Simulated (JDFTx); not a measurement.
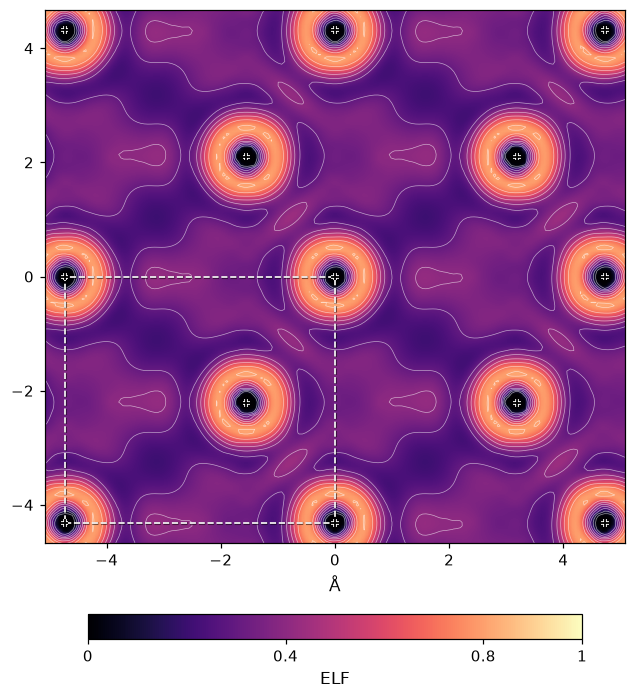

The electron localisation function on a plane through atoms (crosses mark nuclei in the plane).

These are results of Kohn-Sham DFT of a periodic cell, PBE, PseudoDojo-SR-PBE-0.5-standard in JDFTx, not measurements.

Candidates:
A. NaI, a = 6.47 Å, b = 6.47 Å, c = 6.47 Å, α = 90.00°, β = 90.00°, γ = 90.00°. Space group Fm-3m.
B. Os, a = 4.74 Å, b = 2.73 Å, c = 4.32 Å, α = 90.00°, β = 90.00°, γ = 90.00°. Space group P-1; changed on purpose from its base cell (atoms moved at random by about 0.05 A); not relaxed (largest force 1.1 eV/Å); computed pressure about 9 GPa in this cell.
C. ZrRu, a = 3.19 Å, b = 3.19 Å, c = 3.19 Å, α = 90.00°, β = 90.00°, γ = 90.00°. Space group Pm-3m; computed pressure about 16 GPa in this cell.

### Which system is this?

Candidate B: Os on the (010) plane of the standardised cell, which holds Os. Os–Os (2.61 Å): the ELF is about 0.45 at the midpoint. Os–Os (2.71 Å): the ELF is about 0.40 at the midpoint.

Wall-clock times with 2 atoms in the input: PBE equation of state (2 runs), 89 to 91 s each; PBE single point, 8 min. They ran on one thread of Arm Neoverse V1 or Arm Neoverse V2. The times give a sense of scale, and aren't a controlled comparison. The hosts were shared, so the times are rough.
